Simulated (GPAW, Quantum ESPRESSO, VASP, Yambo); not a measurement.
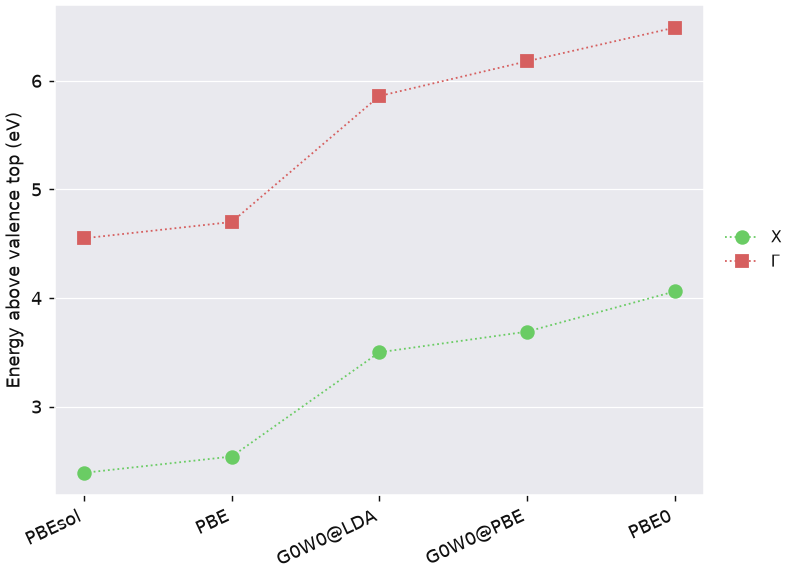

Lowest conduction level at each named k point, counted from the valence-band top at Γ, by several methods on one cell of zincblende BeSe, space group F-43m, 2 atoms in the primitive cell; cubic a = 5.070 Å. All runs are without spin-orbit coupling and carry no moments.

> How do the methods rank at X?

From low to high: PBEsol 2.39, PBE 2.54, G0W0@LDA 3.50, G0W0@PBE 3.69, PBE0 4.06 eV.

> Do the methods agree on which of these conduction levels is lowest?

Yes: all put it at X.

| method | program | X (eV) | Γ (eV) |
| --- | --- | --- | --- |
| PBEsol | Quantum ESPRESSO | 2.39 | 4.55 |
| PBE | Quantum ESPRESSO | 2.54 | 4.70 |
| G0W0@LDA | Yambo | 3.50 | 5.86 |
| G0W0@PBE | GPAW | 3.69 | 6.18 |
| PBE0 | VASP | 4.06 | 6.49 |

Settings. PBEsol: PseudoDojo 0.4.1 SR PBEsol standard, 18×18×18 k mesh, 1197 eV cutoff, fixed occupations (Quantum ESPRESSO). PBE: PseudoDojo 0.4.1 SR PBE standard, 18×18×18 k mesh, 1197 eV cutoff, fixed occupations (Quantum ESPRESSO). G0W0@LDA: LDA, PseudoDojo 0.4.1 SR LDA stringent, 6×6×6 k mesh, 1442 eV cutoff, fixed occupations (Yambo 5.3.0), G0W0 with frequency dependence of W plasmon pole, bands in the response 164, bands in the self-energy 164, cutoff of the response matrix 12 Ry and cutoff of exchange and Vxc 106 Ry. G0W0@PBE: PBE, GPAW PAW data sets (gpaw-data 1.2.1), 6×6×6 k mesh, 600 eV cutoff, Fermi-Dirac smearing of 0.001 eV (GPAW), G0W0 with response cutoff 200 eV, frequency model plasmon pole and response bands 209, extrapolated in the response cutoff. PBE0: VASP PAW PBE potentials, release 64 (Se, Be), 6×6×6 k mesh, 520 eV cutoff, Gaussian smearing of 0.02 eV (VASP).

These are five of the 20 methods that were run on this cell. The runs come from different programs and meshes, which adds differences of its own. Spin-orbit coupling is left out, which matters for Se. LDA, GGA and most meta-GGA functionals understate gaps. G0W0@LDA: the k mesh is thin for GW. G0W0@PBE: the k mesh is coarse. G0W0@PBE: the quasiparticle gap is taken among the few k points that were corrected. G0W0@PBE: the long-wavelength limit can be off by a per cent or two. PBE0: the PAW data sets were made with another functional. PBE0: the k mesh is thin for exact exchange. The GW runs differ in bands or cutoffs. The GW values that aren't extrapolated fall short of the basis limit.

Wall times with 2 atoms in the input: PBE single point in Quantum ESPRESSO, 5.7 min on one thread; PBEsol single point in Quantum ESPRESSO, 11 min on one thread. They ran on various Arm Neoverse and Intel Xeon processors. Each time covers all that its run computed. The hosts were shared with other jobs. Quantum ESPRESSO was version 7.5.
